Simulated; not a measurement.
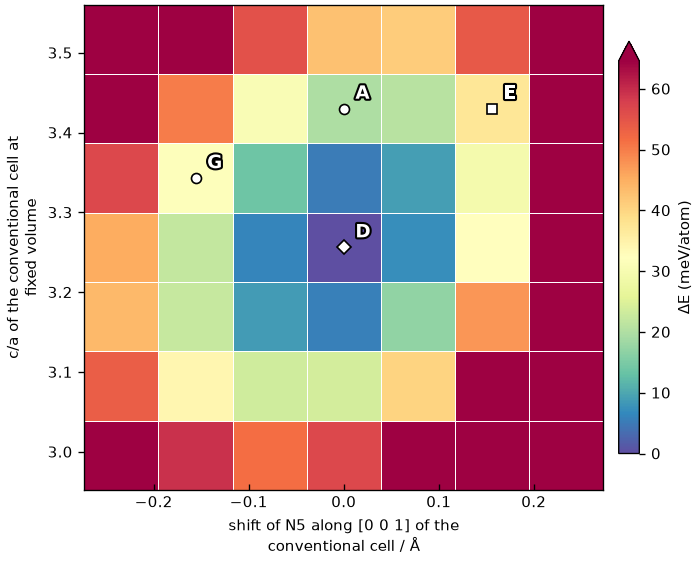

In3GaN4 (P3m1, No. 156; 8 atoms in the cell). The energy is mapped over a free internal coordinate and the cell. The first coordinate is: shift of N5 along [0 0 1] of the conventional cell, Cartesian (0 0 1), its symmetry partners moved as symmetry demands (measured in the relaxed cell); the second: c/a of the conventional cell at fixed volume. Nothing is relaxed (all other coordinates fixed). Grid: 7 × 7 points. Points are written as (first, second). All energies are given in meV/atom relative to the lowest grid point. Level of theory: DFT PBE, scalar-relativistic, plane waves, PAW. Settings: cutoff 520 eV, k-mesh 15×15×4 in the order of the run's cell vectors, gaussian smearing 0.15 eV, no spin polarisation.

In the figure: one coloured cell a grid point, one colour for all values above the top of the scale, lettered points.

Is A the lowest point of the computed grid?

No. A lies 20 meV/atom above the lowest grid point, which is at (0.000 Å, 3.256).

What kind of point is each of A, D, E, G: minimum, saddle, maximum or slope?

A: on a slope; D: minimum; E: on a slope; G: on a slope. (In these two coordinates alone; a stationary point may lie a little off the grid point.)

Rank the lettered points by energy, lowest first.

D (0 meV/atom), A (20 meV/atom), G (32 meV/atom), E (37 meV/atom).

PAW datasets: the set soft_1.

Time and hardware: the run behind this (8 atoms in its input) took 19 min on 4 threads of Arm Neoverse V1. The command was `dft run input.yaml --threads 4 --pin off --max-ram 8192MiB --backend cpu --events-out ev --progress --plain --runs-dir out`. The host was shared, so the time is rough. The program was a development build.
